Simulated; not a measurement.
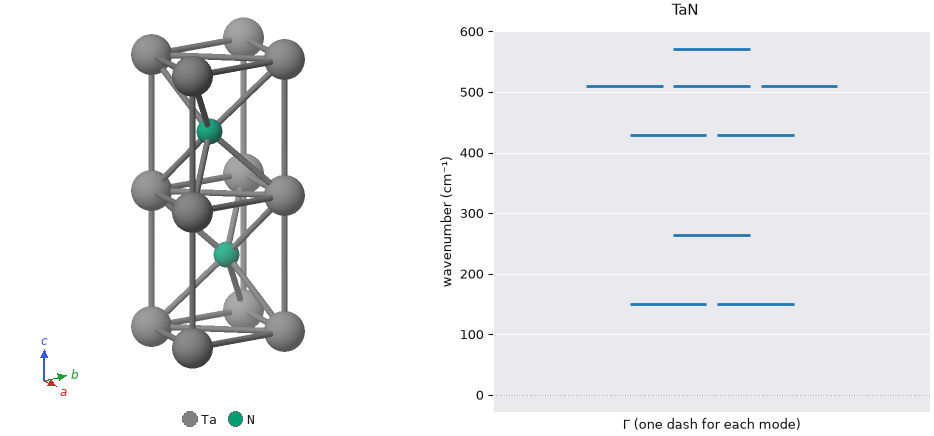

How it was computed, with an electronic-structure code: harmonic phonon frequencies at the zone centre with atoms at rest in the given cell, without the long-range term of polar modes, the three translations left out, imaginary frequencies are negative; plane waves with PAW datasets, Γ-centred k mesh. Level: PBEsol, no spin polarisation.

wave cutoff 420 eV; k mesh 18×18×8; occupations Fermi–Dirac; smearing width 0.15 eV; pressure 3 GPa; phonon method linear response.

The given structure:
```
CELL_PARAMETERS angstrom
2.88309 0.00000 0.00000
-1.44155 2.49683 0.00000
0.00000 0.00000 5.84147
ATOMIC_POSITIONS crystal
Ta 0.00000 0.00000 0.00000
Ta 0.00000 0.00000 0.50000
N 0.33333 0.66667 0.25000
N 0.66667 0.33333 0.75000
```

Figure. Zone-centre optical phonon frequencies (the three acoustic modes are left out) for TaN, space group P6_3/mmc (No. 194). The conventional cell is drawn beside the plot.

No frequency is imaginary, so the structure is stable to these displacements (zone-boundary modes weren't tested here). The highest mode lies at 571.7 cm⁻¹. The optical modes lie at 149.6 (×2), 263.5, 428.6 (×2), 510.7 (×2), 512.0, 571.7 cm⁻¹.

Note: metal sensitive to the k mesh.

Timing: the PBEsol phonon run behind this needed 5 min on one thread of Intel Xeon Platinum 8259CL (Skylake/Cascade Lake), with a peak memory of 2.1 GiB. Command: `dft run input.yaml --threads 1 --pin off --max-ram 3072MiB --backend cpu --events-out ev --progress --plain --runs-dir out`. The host was shared, so the time is rough. The program was a development build.
